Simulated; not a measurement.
**Band-structure calculation of TiO2 (part 1 of 2)**

- system: TiO2 (Pbca, 24 atoms in the cell)
- method: DFT PBE+U, scalar-relativistic, plane waves, PAW, Ueff = 4 eV on Ti d, spin-polarised

The structure derives from an entry of the Crystallography Open Database. Figures and captions count atoms from 1; the log counts them from 0 in places.

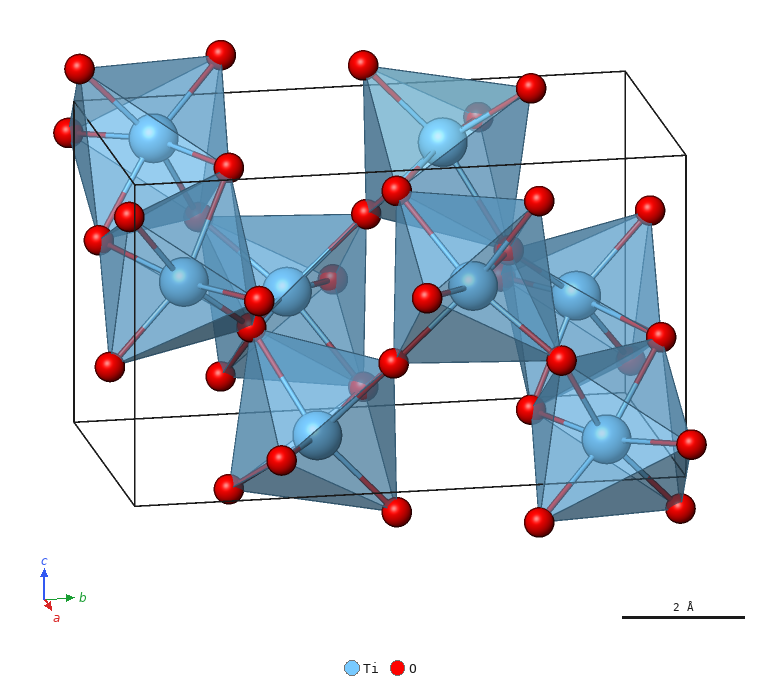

Fig. 1: The input geometry (polyhedral view of the cell of the calculation, seen slightly off an axis; polyhedra are completed across the faces of the cell). An atom can appear more than once, as a periodic image.

**The input**
```yaml
crystal:
  lattice:
    - [5.1702312486, 0.0, 0.0]
    - [0.0, 9.2578118772, 0.0]
    - [0.0, 0.0, 5.5034809384]
  atoms:
    - { symbol: Ti, position: [0.1379641015, 0.1289698211, 0.9080593748], spin: 1.0 }
    - { symbol: Ti, position: [0.6379641015, 0.3710301789, 0.0919406252], spin: 1.0 }
    - { symbol: Ti, position: [0.8620358985, 0.6289698211, 0.5919406252], spin: 1.0 }
    - { symbol: Ti, position: [0.3620358985, 0.8710301789, 0.4080593748], spin: 1.0 }
    - { symbol: Ti, position: [0.8620358985, 0.8710301789, 0.0919406252], spin: 1.0 }
    - { symbol: Ti, position: [0.3620358985, 0.6289698211, 0.9080593748], spin: 1.0 }
    - { symbol: Ti, position: [0.1379641015, 0.3710301789, 0.4080593748], spin: 1.0 }
    - { symbol: Ti, position: [0.6379641015, 0.1289698211, 0.5919406252], spin: 1.0 }
    - { symbol: O, position: [0.4640834125, 0.2297605215, 0.8917918779] }
    - { symbol: O, position: [0.9640834125, 0.2702394785, 0.1082081221] }
    - { symbol: O, position: [0.5359165875, 0.7297605215, 0.6082081221] }
    - { symbol: O, position: [0.0359165875, 0.7702394785, 0.3917918779] }
    - { symbol: O, position: [0.5359165875, 0.7702394785, 0.1082081221] }
    - { symbol: O, position: [0.0359165875, 0.7297605215, 0.8917918779] }
    - { symbol: O, position: [0.4640834125, 0.2702394785, 0.3917918779] }
    - { symbol: O, position: [0.9640834125, 0.2297605215, 0.6082081221] }
    - { symbol: O, position: [0.8169750015, 0.0101820937, 0.8516888727] }
    - { symbol: O, position: [0.3169750015, 0.4898179063, 0.1483111273] }
    - { symbol: O, position: [0.1830249985, 0.5101820937, 0.6483111273] }
    - { symbol: O, position: [0.6830249985, 0.9898179063, 0.3516888727] }
    - { symbol: O, position: [0.1830249985, 0.9898179063, 0.1483111273] }
    - { symbol: O, position: [0.6830249985, 0.5101820937, 0.8516888727] }
    - { symbol: O, position: [0.8169750015, 0.4898179063, 0.3516888727] }
    - { symbol: O, position: [0.3169750015, 0.0101820937, 0.6483111273] }
basis:
  ecutwfc: 420
kpoints:
  mp_grid: { grid: [6, 4, 6] }
  band_path:
    path:
      - [[0.0, 0.0, 0.0], [0.5, 0.0, 0.0], [0.5, 0.5, 0.0], [0.0, 0.5, 0.0], [0.0, 0.0, 0.0], [0.0, 0.0, 0.5], [0.5, 0.0, 0.5], [0.5, 0.5, 0.5], [0.0, 0.5, 0.5], [0.0, 0.0, 0.5]]
      - [[0.5, 0.0, 0.0], [0.5, 0.0, 0.5]]
      - [[0.0, 0.5, 0.0], [0.0, 0.5, 0.5]]
      - [[0.5, 0.5, 0.0], [0.5, 0.5, 0.5]]
    npoints: 10
hamiltonian:
  xc: pbe
  hubbard: { sites: [{ species: Ti, l: d, u_eff: 4.0 }] }
scf:
  occupations: { method: gaussian, width: 0.02 }
  n_extra_bands: 60
output:
  forces: true
  stress: true
  eigenvalues: true
  populations: true
  dos: { projected: true, de: 0.02, nscf_kmesh: { grid: [9, 6, 9] } }
  bader: false
magnetization:
  spin_polarized: true
```

Launched with:
```bash
dft run input.yaml --threads 4 --pin off --max-ram 10240MiB --backend cpu --events-out ev --progress --plain --runs-dir out
```

**The program's output**
```
Ti: projections on atomic orbitals take those of the free atom [Ne] 3s2 3p6 3d2 4s2, of charge +0.00 (hamiltonian.pseudopotentials.projection_atoms); the dataset's partial waves leave at most 4.1e-7 of an orbital's norm unspanned inside its sphere
O: projections on atomic orbitals take those of the free atom [He] 2s2 2p4, of charge +0.00 (hamiltonian.pseudopotentials.projection_atoms); the dataset's partial waves leave at most 1.9e-8 of an orbital's norm unspanned inside its sphere
scf.n_extra_bands = 60 over 96 filled bands (N_el = 192.0): the run solves 156 bands
Engine: dft, x86_64-unknown-linux-gnu
Pseudopotentials: kind: paw
Pseudopotential: Ti, paw, valence charge 12, recommended cutoff 420 eV (normal), Ti.paw
Pseudopotential: O, paw, valence charge 6, recommended cutoff 420 eV (normal), O.paw
Functional definition: PBE
  parameter kappa = 0.804
  parameter beta = 0.06672455060314922
  exchange = pbe_x(kappa = kappa, mu = beta*pi^2/3)
  correlation = pbe_c(beta = beta)
Crystal: 24 atoms, lattice volume = 263.424 Å³
Basis set: ecut = 420 eV, 5145 PW (Γ), exchange–correlation on 72×128×80 points (8 copies of the dense FFT grid, shifted against one another)
Bands: 156, of which v1, the nominal top of the filled ones, is band 96 counted from 1 (95 counted from 0)
Symmetry: 8 space group operations
Space group: Pbca (ITA 61), of the structure as read, at distance tolerance 6.4e-5 Å
Magnetic group: BNS 61.433 (UNI 531), of the structure as read, at distance tolerance 6.4e-5 Å
k-points: 48 of 144
Non-local potential: Ti, projectors of the file, l = 0: 3, l = 1: 2, l = 2: 3, l = 3: 1
Non-local potential: O, projectors of the file, l = 0: 2, l = 1: 2, l = 2: 1
PAW form: soft (Blöchl's): semilocal exchange-correlation on the pseudo side does not see the compensation charge
PAW one-centre angular grid: Ti, 590 points (default); XC on 64 Gauss nodes
PAW one-centre angular grid: O, 110 points (default); XC on 64 Gauss nodes
Initial density: superposition of atomic densities (chi_scale 0.1, normalization cell, long waves kept (reshape's long-wave potential 0.01 eV rms))
Starting moments: Σ|m| = 8 μB on 8 of 24 sites
Initial wavefunctions: pseudopotential atomic-orbital guess
Functional: x = pbe(κ = 0.804, μ = 0.2195149727645171), c = pbe(β = 0.06672455060314922)
SCF iter   1: F=—  HF=-29083.181094 eV  |F-HF|=—  |Δ(HF+E_count)|=         —  Δρ=6.57e-2 (↑6.57e-2 ↓5.71e-2)  dr2=2.20e1  dr2_m=4.31e0  M=0.000 μB ∫|m|=2.928 μB  β_m=0.30  ethr=3.10e-3  ⟨swp⟩=5.2  Hψ=55868  notcnv=0  defer=1133
preconditioner: auto → Resta (q_TF=auto, 2.588 Å⁻¹)  ε∞=4.3  [insulator: Δε(μ)=2.871 eV  Ē_g=14.145 eV  σ=0.020 eV  W_gap=1.00  n_scr=70 (ndim 8)  ℏωp=25.9 eV  f_vac=0.000  D(μ)=0.00/eV (n_scr^D=0)  ε∞_Penn≈4.3]
spin=Collinear: Resta preconditioning applied to the charge; magnetization (m = ρ↑ − ρ↓) channel mixes plain (no charge-response kernel on spin).
SCF iter   2: F=—  HF=-29081.188321 eV  |F-HF|=—  |Δ(HF+E_count)|=    1.99e0  Δρ=3.77e-2 (↑3.36e-2 ↓3.77e-2)  dr2=3.58e0  dr2_m=2.06e0  M=0.000 μB ∫|m|=3.038 μB  β_m=0.30  ethr=3.10e-3  ⟨swp⟩=3.0  Hψ=24146  notcnv=0  defer=4900
SCF iter   3: F=—  HF=-29081.798763 eV  |F-HF|=—  |Δ(HF+E_count)|=   6.10e-1  Δρ=2.81e-2 (↑2.36e-2 ↓2.81e-2)  dr2=1.51e0  dr2_m=1.12e0  M=0.000 μB ∫|m|=2.619 μB  β_m=0.30  ethr=1.87e-3  ⟨swp⟩=1.5  Hψ=12754  notcnv=0  defer=4900
SCF iter   4: F=—  HF=-29082.306344 eV  |F-HF|=—  |Δ(HF+E_count)|=   5.08e-1  Δρ=1.93e-2 (↑1.93e-2 ↓1.44e-2)  dr2=1.10e-1  dr2_m=6.65e-1  M=0.000 μB ∫|m|=2.073 μB  β_m=0.30  ethr=7.85e-4  ⟨swp⟩=2.1  Hψ=16091  notcnv=0  defer=4900
SCF iter   5: F=—  HF=-29082.550463 eV  |F-HF|=—  |Δ(HF+E_count)|=   2.44e-1  Δρ=1.32e-2 (↑1.32e-2 ↓1.23e-2)  dr2=3.17e-2  dr2_m=3.79e-1  M=0.000 μB ∫|m|=1.766 μB  β_m=0.30  ethr=5.74e-5  ⟨swp⟩=2.7  Hψ=16196  notcnv=0  defer=4902
SCF iter   6: F=—  HF=-29082.717926 eV  |F-HF|=—  |Δ(HF+E_count)|=   1.67e-1  Δρ=9.76e-3 (↑9.72e-3 ↓9.76e-3)  dr2=4.77e-3  dr2_m=2.27e-1  M=0.000 μB ∫|m|=1.477 μB  β_m=0.30  ethr=1.65e-5  ⟨swp⟩=2.5  Hψ=18409  notcnv=0  defer=4902
SCF iter   7: F=—  HF=-29082.809264 eV  |F-HF|=—  |Δ(HF+E_count)|=   9.13e-2  Δρ=7.84e-3 (↑7.33e-3 ↓7.84e-3)  dr2=1.79e-3  dr2_m=1.39e-1  M=0.000 μB ∫|m|=1.238 μB  β_m=0.30  ethr=2.48e-6  ⟨swp⟩=2.1  Hψ=16452  notcnv=0  defer=4898
Mixer restart at iter 7: flushing history
spin-set hold released at iteration 7 (site moments contracting): the magnetisation degrees of freedom join the quasi-Newton model from the next iteration; the mixer history was flushed
SCF iter   8: F=—  HF=-29082.862455 eV  |F-HF|=—  |Δ(HF+E_count)|=   5.32e-2  Δρ=6.11e-3 (↑5.95e-3 ↓6.11e-3)  dr2=6.79e-4  dr2_m=8.76e-2  M=0.000 μB ∫|m|=1.035 μB  β_m=0.60  ethr=9.34e-7  ⟨swp⟩=2.0  Hψ=17905  notcnv=0  defer=4898
SCF iter   9: F=—  HF=-29082.953059 eV  |F-HF|=—  |Δ(HF+E_count)|=   9.06e-2  Δρ=2.02e-3 (↑9.17e-4 ↓2.02e-3)  dr2=3.37e-3  dr2_m=5.12e-3  M=0.000 μB ∫|m|=0.282 μB  β_m=0.77  ethr=3.53e-7  ⟨swp⟩=3.3  Hψ=26622  notcnv=0  defer=4902
SCF iter  10: F=—  HF=-29082.957900 eV  |F-HF|=—  |Δ(HF+E_count)|=   4.84e-3  Δρ=1.42e-3 (↑1.42e-3 ↓4.57e-4)  dr2=7.68e-3  dr2_m=8.10e-4  M=0.000 μB ∫|m|=0.098 μB  β_m=0.70  ethr=3.53e-7  ⟨swp⟩=2.5  Hψ=25233  notcnv=0  defer=4937
SCF iter  11: F=—  HF=-29082.957100 eV  |F-HF|=—  |Δ(HF+E_count)|=   8.01e-4  Δρ=1.44e-4 (↑9.26e-5 ↓1.44e-4)  dr2=1.54e-5  dr2_m=2.81e-5  M=0.000 μB ∫|m|=0.020 μB  β_m=0.84  ethr=3.53e-7  ⟨swp⟩=2.5  Hψ=21118  notcnv=0  defer=4958
SCF iter  12: F=—  HF=-29082.957133 eV  |F-HF|=—  |Δ(HF+E_count)|=   3.27e-5  Δρ=5.23e-5 (↑5.23e-5 ↓4.59e-5)  dr2=1.97e-5  dr2_m=5.30e-7  M=0.000 μB ∫|m|=0.002 μB  β_m=0.75  ethr=8.02e-9  ⟨swp⟩=2.2  Hψ=18369  notcnv=0  defer=4962
SCF iter  13: F=—  HF=-29082.957130 eV  |F-HF|=—  |Δ(HF+E_count)|=   2.92e-6  Δρ=2.29e-5 (↑1.64e-5 ↓2.29e-5)  dr2=2.48e-6  dr2_m=1.87e-7  M=0.000 μB ∫|m|=0.001 μB  β_m=0.76  ethr=8.02e-9  ⟨swp⟩=2.0  Hψ=16190  notcnv=0  defer=4962
SCF iter  14: F=—  HF=-29082.957130 eV  |F-HF|=—  |Δ(HF+E_count)|=   3.71e-8  Δρ=6.29e-6 (↑3.35e-6 ↓6.29e-6)  dr2=1.42e-7  dr2_m=1.58e-8  M=0.000 μB ∫|m|=0.000 μB  β_m=0.81  ethr=1.29e-9  ⟨swp⟩=2.0  Hψ=14804  notcnv=0  defer=4962
iter 15 did not close the SCF: its close was put off for a magnetic moment that had not settled (scf_convergence_deferred on its scf_iter line)
SCF iter  15: F=-29082.957130 eV  HF=-29082.957130 eV  |F-HF|=4.73e-11  |Δ(HF+E_count)|=   8.64e-9  Δρ=1.01e-6 (↑5.97e-7 ↓1.01e-6)  dr2=2.95e-9  dr2_m=8.31e-10  M=0.000 μB ∫|m|=0.000 μB  β_m=0.91  ethr=5.21e-11  ⟨swp⟩=10.3  Hψ=72031  notcnv=0
SCF iter  16: F=-29082.957130 eV  HF=-29082.957130 eV  |F-HF|=1.46e-11  |Δ(HF+E_count)|=   2.00e-9  Δρ=1.21e-7 (↑1.03e-7 ↓1.21e-7)  dr2=5.94e-11  dr2_m=1.77e-11  M=0.000 μB ∫|m|=0.000 μB  ethr=1.54e-12  ⟨swp⟩=1.0  Hψ=30816  notcnv=0
SCF 1 converged in 16 iterations: F = -29082.957130 eV  dr2 = 5.94e-11
  greatest PAW one-centre occupation: 0.999 electrons in one spin orbital (limit 2), on the Ti atom at site 7 (counted from 0), in its partial waves of l = 0
```

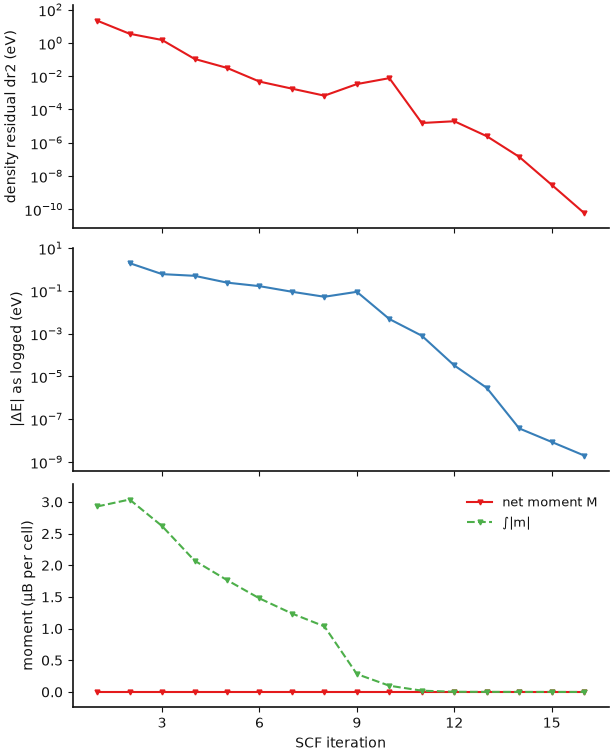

Fig. 2: Convergence of the self-consistent field: density residual dr2, size of the energy change and magnetic moment against the SCF iteration. The residual falls unevenly and jumps up by a factor of two or more 2 times on the way down. The net moment stays at 0.0 μB per cell, and ∫|m| falls to zero.

```
WARN: the starting moments were not kept: the SCF closed with an absolute magnetisation of 1.0e-5 μB, where they sum to 8 μB in size (8 sites). That is at most 0.1 of that sum. Measured as dr2_m measures the in/out step, that magnetisation stands 5.9e-12 eV from none, at or under the dr2_threshold of 1.0e-7 eV: it is no larger than a step whose dr2_m would equal this threshold. The system may hold no moment; this SCF shows only that its start led to no more than that. To try another start: raise the starting moments (crystal.atoms[].spin, magnetization.per_species, magnetization.initial_magnetization, or on a non-collinear deck that types none of these the spinor_matrix: blocks that start its atoms; where the total moment is fixed, keep their sum and leave initial_magnetization as it is; typed ones take the place of any that the run laid by itself, positive ones on a crystal's lanthanoids without a Hubbard term where scf.initial_density.shell_occupations: [] is typed) or, if the notice of its spin-set hold's release reads "site moments contracting" or "site moments show no strong build", lengthen the hold (scf.mixing.spin_hold: { on: { confirm: 4 } }). Each may lead to a state that holds a moment. A second SCF, from the converged charge density, with the starting moments and any scf.initial_density.shell_occupations laid on it anew, would have followed, and was not run: the deck does not ask for one (magnetization.retry_lost_moments is false, the default). To let it run, set magnetization.retry_lost_moments: true and run the deck again, where that key's refused combinations let it; where memory then withholds it, that run's warning says so.
NSCF: frozen V_eff on 124 k-points
NSCF: frozen V_eff on 100 k-points
SCF converged after 16 iterations
Magnetization: 0.0000 μB (96.0000 up, 96.0000 down)
Absolute magnetization: 0.0000 μB (∫|ρ↑−ρ↓|, with the PAW one-centre terms)
Spin contamination: 0.0000 ħ² per cell (⟨S²⟩ above its minimum at these occupations)
Per-site moments (μB) at R_I (Å): [(1.6854956049275231e-7, 0.767528695069505), (1.685495605673034e-7, 0.767528695069505), (1.6854956055605262e-7, 0.7675286950695052), (1.6854956062941137e-7, 0.7675286950695047), (1.685495605727833e-7, 0.7675286950695047), (1.6854956057256992e-7, 0.7675286950695053), (1.6854956054544827e-7, 0.767528695069505), (1.6854956055481585e-7, 0.7675286950695048), (1.2374718079766932e-7, 0.7957795238746556), (1.2374718077257332e-7, 0.7957795238746556), (1.2374718076013175e-7, 0.7957795238746554), (1.2374718073801297e-7, 0.7957795238746557), (1.2374718072163747e-7, 0.7957795238746556), (1.2374718086741782e-7, 0.7957795238746557), (1.2374718081192205e-7, 0.7957795238746556), (1.2374718087234327e-7, 0.7957795238746554), (-4.253973850104346e-7, 0.7675286950695047), (-4.253973850327213e-7, 0.7675286950695053), (-4.2539738497967383e-7, 0.767528695069505), (-4.253973850495849e-7, 0.7675286950695048), (-4.253973849885675e-7, 0.767528695069505), (-4.253973850792842e-7, 0.767528695069505), (-4.2539738491829645e-7, 0.7675286950695052), (-4.2539738513179147e-7, 0.7675286950695047)]
Free energy (F): -29082.957130 eV
Harris-Foulkes:  -29082.957130 eV  (|F-HF|=1.46e-11)
Internal energy: -29082.957130 eV  (E = F + TS)
E sigma→0 (E₀):  -29082.957130 eV
Fermi energy:    9.672862 eV
--- Per-component energies (eV) ---
  E_band       = -1718.661156
  E_kinetic    = 4981.018306
  E_local      = -13122.255035  (includes V_loc(G=0)·N_el)
  E_nonlocal   = 775.574230
  E_hartree    = 5009.448747
  E_xc         = -1971.484925
  E_vxc        = -2496.471576  (∫ρ·V_xc dr)
  E_hubbard    = 25.796353  (on-site DFT+U / exact-exchange correction)
  E_vhub       = 18.033957  (the Hubbard potential's part of the band-sum identity)
  E_paw        = -10882.045242  (= ΣΔE_a)
  E_vpaw       = -1893.499577  (= ΣTr[D̂ρ^β])
  E_aug_tail   = 0.040513  (compensation charges beyond the density's cutoff)
  E_ewald      = -13899.050077
  E_smearing   = -0.000000  (= −TS)
  E_closure    = -0.000000  (closes the sum)
  Σ components = -29082.957130   (vs F -29082.957130, Δ=0.00e0)
--- Forces (eV/Å), atoms counted from 1 ---
  atom   1  Ti    -0.07698901     0.02681596    -0.26232431
  atom   2  Ti    -0.07698901    -0.02681596     0.26232431
  atom   3  Ti     0.07698901     0.02681596     0.26232431
  atom   4  Ti     0.07698901    -0.02681596    -0.26232431
  atom   5  Ti     0.07698901    -0.02681596     0.26232431
  atom   6  Ti     0.07698901     0.02681596    -0.26232431
  atom   7  Ti    -0.07698901    -0.02681596    -0.26232431
  atom   8  Ti    -0.07698901     0.02681596     0.26232431
  atom   9  O      0.08037070    -0.02905438    -0.18471690
  atom  10  O      0.08037070     0.02905438     0.18471690
  atom  11  O     -0.08037070    -0.02905438     0.18471690
  atom  12  O     -0.08037070     0.02905438    -0.18471690
  atom  13  O     -0.08037070     0.02905438     0.18471690
  atom  14  O     -0.08037070    -0.02905438    -0.18471690
  atom  15  O      0.08037070     0.02905438    -0.18471690
  atom  16  O      0.08037070    -0.02905438     0.18471690
  atom  17  O      0.04552518     0.16853662    -0.14961619
  atom  18  O      0.04552518    -0.16853662     0.14961619
  atom  19  O     -0.04552518     0.16853662     0.14961619
  atom  20  O     -0.04552518    -0.16853662    -0.14961619
  atom  21  O     -0.04552518    -0.16853662     0.14961619
  atom  22  O     -0.04552518     0.16853662    -0.14961619
  atom  23  O      0.04552518    -0.16853662    -0.14961619
  atom  24  O      0.04552518     0.16853662     0.14961619
  max |Σ_I F_I| component: 6.94e-18 eV/Å
--- Stress (GPa, compression-positive) ---
        3.531770       0.000000       0.000000
        0.000000       3.513853       0.000000
        0.000000       0.000000       2.819476
  P = ⅓ Tr σ = 3.2884 GPa (32.884 kbar)
--- Band table (eV; the first three rows and the last of 96) ---
```

The PBE+U single point behind this (24 atoms in its input) took 10 min of wall time on 4 threads of Intel Xeon at 2.5 GHz (Skylake/Cascade Lake), with a peak memory of 6.4 GiB. The host was shared, and the program was a development build.
